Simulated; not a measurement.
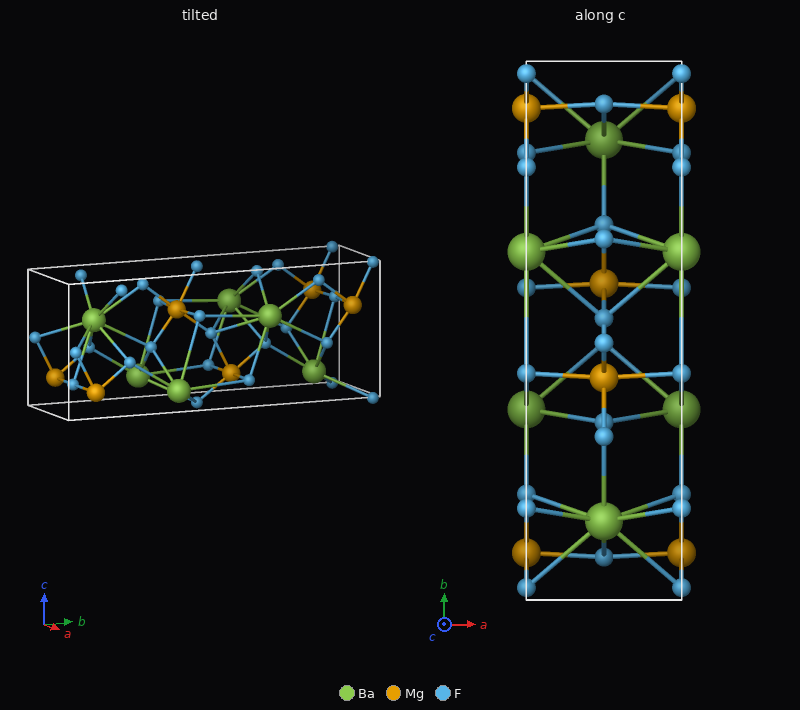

An orthographic ball-and-stick view of the structure, slightly off an axis and along the c axis. Atoms at the boundary of the conventional unit cell (the box) are drawn once for each face, edge or corner they touch.

Q: Read off the composition.

A: BaMgF₄. The cell holds 4 Ba, 4 Mg, 16 F, counting shared atoms by their share.

Q: Which Bravais lattice does it have?

A: Base-centred orthorhombic.

Q: What is the coordination of Mg?

A: Each Mg has six F in a distorted octahedral arrangement.

It goes back to a structure listed in the Materials Project. The picture shows the end point of a geometry optimisation with the program, DFT, r2SCAN+rVV10, plane waves, PAW.

Timing: the r2SCAN+rVV10 relaxation behind this (12 atoms in its input) took 3.4 min of wall time on 4 threads of Arm Neoverse V1, with a peak memory of 1.5 GiB. The host was shared with other jobs. The program was a development build.
